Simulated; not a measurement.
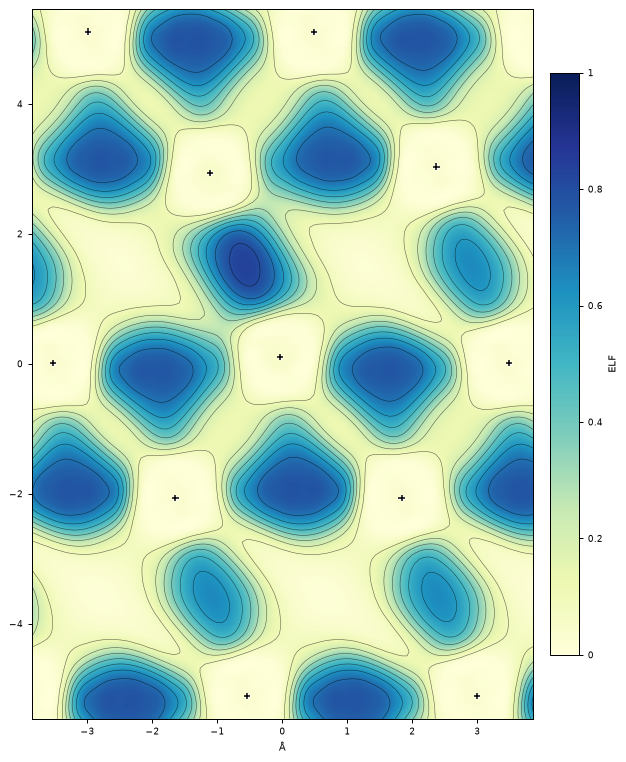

The electron localisation function on a plane through atoms (crosses mark nuclei in the plane).

Level of theory: DFT PBEsol, scalar-relativistic, plane waves, PAW.

Candidates:
A. Al$_{16}$O$_{23}$ (cell with a defect), a = 7.01 Å, b = 7.01 Å, c = 7.01 Å, α = 85.77°, β = 85.77°, γ = 85.77°. The program warned that a starting moment wasn't kept; spin-polarised, but the moments vanished.
B. Ga$_{17}$PbN$_{18}$ (cell with a defect), a = 7.57 Å, b = 7.57 Å, c = 7.57 Å, α = 78.22°, β = 78.22°, γ = 78.22°. Spin-polarised.
C. Zn$_{15}$Se$_{16}$ (cell charge −2, with a compensating background) (cell with a defect), a = 9.76 Å, b = 9.76 Å, c = 9.76 Å, α = 109.47°, β = 109.47°, γ = 109.47°. The program warned that a starting moment wasn't kept; spin-polarised, but the moments vanished.

Q: Which system is this?

A: Candidate A: Al$_{16}$O$_{23}$ on the (101̄) plane of the calculation cell, which holds Al.

Time and hardware: 3 timed runs behind this (PBEsol relaxation; inputs of 31 to 39 atoms) took 18 s to 2.1 min of wall time each, on 8 threads of various AMD EPYC and Intel Xeon processors. The hosts were shared, and the program was a development build.
